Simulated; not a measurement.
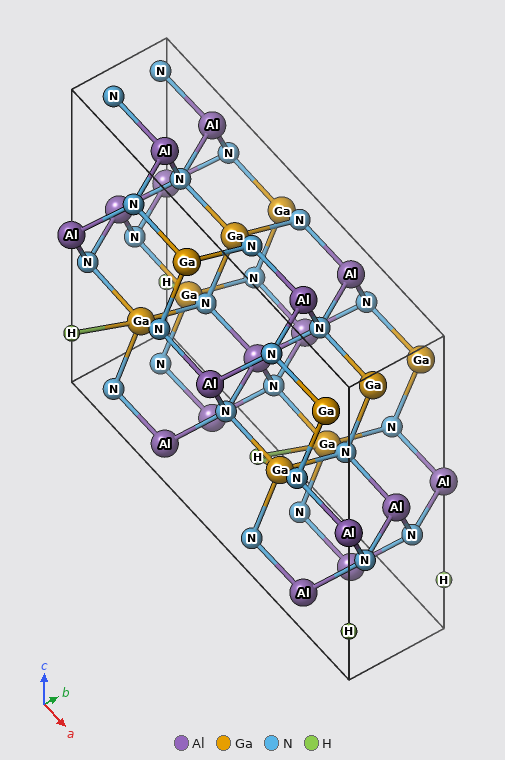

Ball-and-stick model, viewed slightly off an axis. The conventional unit cell is drawn as a box.

The composition is Al$_{4}$Ga$_{4}$HN$_{8}$.

> To which atoms is each Al bonded?

Each Al has four N in a tetrahedral arrangement.

> How far does the bonding extend?

The bonds build a three-dimensional framework.

The structure was taken from a structure listed in the Materials Project, repeated into a supercell with a point defect put in. Later steps of the study changed the cell or its atoms. It was set up as input for a calculation with the program.

Cost: a run of the PBE path search behind this lasted 2.3 min of wall time on 4 threads of Intel Xeon Platinum 8488C (Sapphire Rapids). Shared host; development build.
